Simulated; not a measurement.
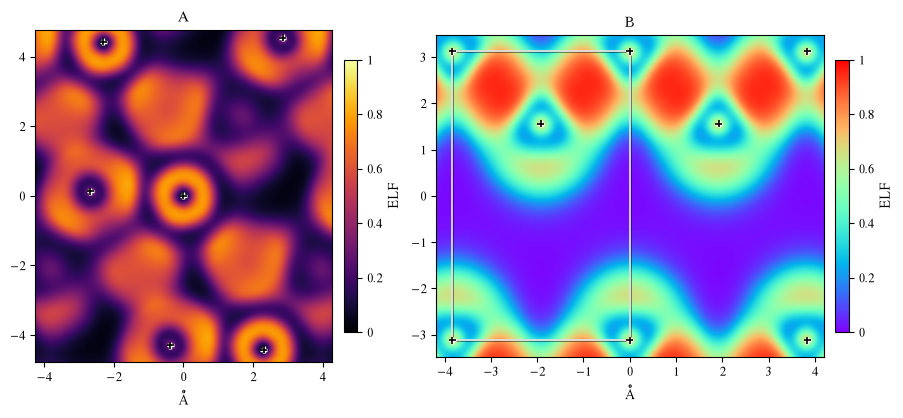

The electron localisation function of 2 systems, each on a plane through atoms (crosses mark nuclei in the plane).

The calculation used DFT r2SCAN, scalar-relativistic, plane waves, PAW.

System 1: Si, the (100) plane of the conventional cell. Space group I4₁/amd; changed on purpose from its base cell (strain +0.1500 x Voigt [0, 1, 0, 0, 0, 0], atoms carried along); computed pressure about −10 GPa in this cell.

```
Si
1.0
     2.71547    0.00000    2.71547
     2.71547    0.00000   -2.71547
     0.00000    6.24558    0.00000
Si
4
Cartesian
  1.3577 4.6842 -1.3577
  1.3577 1.5614 1.3577
  2.7155 0.0000 0.0000
  0.0000 3.1228 0.0000
```

System 2: NbAs₂, the (110) plane of the conventional cell. Space group C2/m.

```cif
data_structure
_symmetry_space_group_name_H-M 'P 1'
_symmetry_Int_Tables_number 1
_cell_length_a 9.3746
_cell_length_b 3.4159
_cell_length_c 7.8410
_cell_angle_alpha 90.000
_cell_angle_beta 119.469
_cell_angle_gamma 90.000
_cell_volume 218.61
loop_
_atom_site_label
_atom_site_type_symbol
_atom_site_fract_x
_atom_site_fract_y
_atom_site_fract_z
_atom_site_occupancy
Nb1 Nb 0.34270 0.00000 0.30348 1
Nb2 Nb 0.84270 0.50000 0.30348 1
Nb3 Nb 0.15730 0.50000 0.69652 1
Nb4 Nb 0.65730 0.00000 0.69652 1
As1 As 0.14063 0.49997 0.02862 1
As2 As 0.64063 0.99997 0.02862 1
As3 As 0.35937 0.99997 0.97138 1
As4 As 0.85937 0.49997 0.97138 1
As5 As 0.09482 0.00000 0.39492 1
As6 As 0.59482 0.50000 0.39492 1
As7 As 0.40518 0.50000 0.60508 1
As8 As 0.90518 0.00000 0.60508 1
```

Which map belongs to which system?

Answer. Panel A is system 2, NbAs₂: the plane holds Nb and As. Nb–As (2.68 Å): the ELF peaks at about 0.80 between the atoms. Panel B is system 1, Si: the plane holds Si. Si–Si (2.47 Å): the ELF peaks at about 0.95 between the atoms (a covalent bond).

Cost: one of the runs behind this, the r2SCAN single point (2 atoms in its input), needed 3.5 s (wall time) on one thread of Intel Xeon 6975P-C (Granite Rapids), with a peak memory of 0.48 GiB. The command was `dft run input.yaml --threads 1 --pin off --max-ram 2560MiB --backend cpu --events-out ev --progress --plain --runs-dir out`. The host was shared, and the program was a development build.
